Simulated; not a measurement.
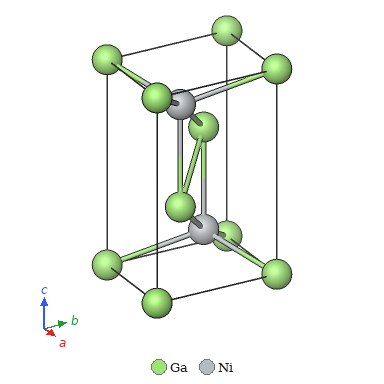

System: Ga₃Ni₂, space group P-3m1 (No. 164). The picture shows the conventional cell.

Structure:
```
CELL_PARAMETERS angstrom
4.00962 0.00000 0.00000
-2.00481 3.47243 0.00000
0.00000 0.00000 4.84768
ATOMIC_POSITIONS crystal
Ga 0.00000 0.00000 0.00000
Ga 0.33333 0.66667 0.64011
Ga 0.66667 0.33333 0.35989
Ni 0.33333 0.66667 0.14147
Ni 0.66667 0.33333 0.85853
```

One of the inputs:
```
crystal:
  lattice:
    - [4.0245287367, 0.0, 0.0]
    - [-2.0122643683, 3.4853441242, 0.0]
    - [0.0, 0.0, 4.8108024602]
  atoms:
    - { symbol: Ga, position: [0.0, 0.0, 0.0] }
    - { symbol: Ga, position: [0.3333333333, 0.6666666667, 0.6411844659] }
    - { symbol: Ga, position: [0.6666666667, 0.3333333333, 0.3588155341] }
    - { symbol: Ni, position: [0.3333333333, 0.6666666667, 0.1413743877] }
    - { symbol: Ni, position: [0.6666666667, 0.3333333333, 0.8586256123] }
basis:
  ecutwfc: 420
kpoints:
  mp_grid: { grid: [12, 12, 8] }
hamiltonian:
  xc: pbesol
scf:
  occupations: { method: gaussian, width: 0.1 }
output:
  forces: true
  stress: true
  eigenvalues: true
relax:
  adjacent_minimum: "off"
  f_tol: 0.005
  max_steps: 80
  cell: { stress_tol: 0.05 }
```

Run as:
```bash
dft run input.yaml --threads 1 --pin off --max-ram 2560MiB --backend cpu --events-out ev --progress --plain --runs-dir out
```

How it was computed, with an electronic-structure code: third-order Birch-Murnaghan fit to density functional energies at scaled volumes of the given relaxed cell, shape and atoms relaxed at each volume (as far as symmetry leaves them free); energies count from the fitted minimum; plane waves with PAW datasets, Γ-centred k mesh. Level: PBEsol, no spin polarisation.

| setting | value |
| --- | --- |
| wave cutoff | 420 eV |
| k mesh | 12×12×8 |
| occupations | Gaussian |
| smearing width | 0.1 eV |

Describe the result: the energy above the minimum and pressure against volume. The volume takes the values 11.879, 12.284, 12.689, 13.094, 13.499, 13.904, 14.309, 14.849 Å³/atom.

A third-order Birch–Murnaghan fit gives V0 = 13.50 Å³/atom, B0 = 142 GPa and B′ = 4.9. The energy above the minimum is 110.9 meV/atom at volume 11.879 Å³/atom and 49.7 meV/atom at 14.849 Å³/atom; the lowest computed point is at volume 13.499 Å³/atom (0.0 meV/atom), and no other minimum shows. The pressure falls from 24.86 GPa at volume 11.879 Å³/atom to −10.69 GPa at 14.849 Å³/atom, and changes sign near 13.50 Å³/atom. The solid is metallic at every point.

```
volume (Å³/atom)  energy above the minimum (meV/atom)  pressure (GPa)
          11.879                                110.9           24.86
          12.284                                 58.4           16.92
          12.689                                 24.4           10.26
          13.094                                  5.7            4.68
          13.499                                  0.0            0.00
          13.904                                  5.1           -3.92
          14.309                                 19.3           -7.19
          14.849                                 49.7          -10.69
```

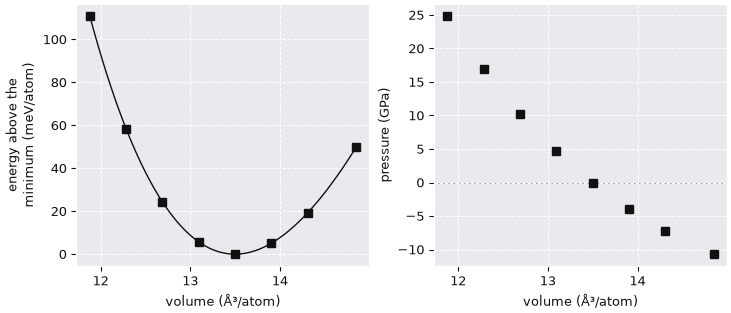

Keep in mind: no spin polarisation, a magnetic state may lie lower.

Wall times with 5 atoms in the input, where recorded: PBEsol fixed-volume relaxation (7 runs), 2.2 to 3 min each; PBEsol cell relaxation, 3.1 min. They ran on one thread of Arm Neoverse N1. The times give a sense of scale, and aren't a controlled comparison. The hosts were shared, so the times are rough. The program was a development build.
